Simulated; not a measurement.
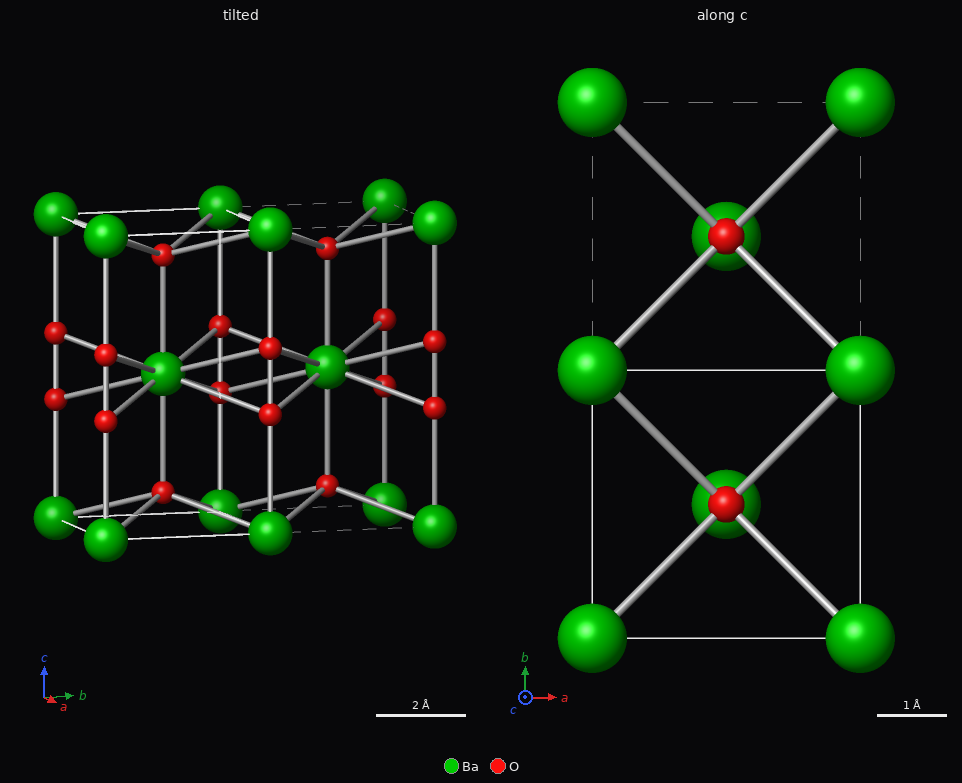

Figure: ball-and-stick view slightly off an axis and along the c axis. A block of 1×2×1 cells is shown, with one conventional unit cell in solid outline. Cell: a = 3.897 Å, b = 3.897 Å, c = 6.948 Å, α = 90.00°, β = 90.00°, γ = 90.00°.

Composition: BaO$_{2}$. Space group: I4/mmm (No. 139). Lattice: body-centred tetragonal. In the cell are 2 Ba, 4 O, which makes 2 formula units. The coordination, counted out to bonding distance, is Ba 10 and O 6.

The initial geometry was a structure as deposited in the Crystallography Open Database. The cell was then strained or its atoms displaced on purpose. It went into a calculation with the program.

At this level of theory the cell isn't at rest (stretched, at -10 GPa and force components up to 1.1 eV/Å), so its distances can differ from those at equilibrium, the more so the softer the solid.

Cost: the LDA single point behind this (3 atoms in its input) took 1.4 s of wall time on one thread (processor not recorded). The program was a development build.
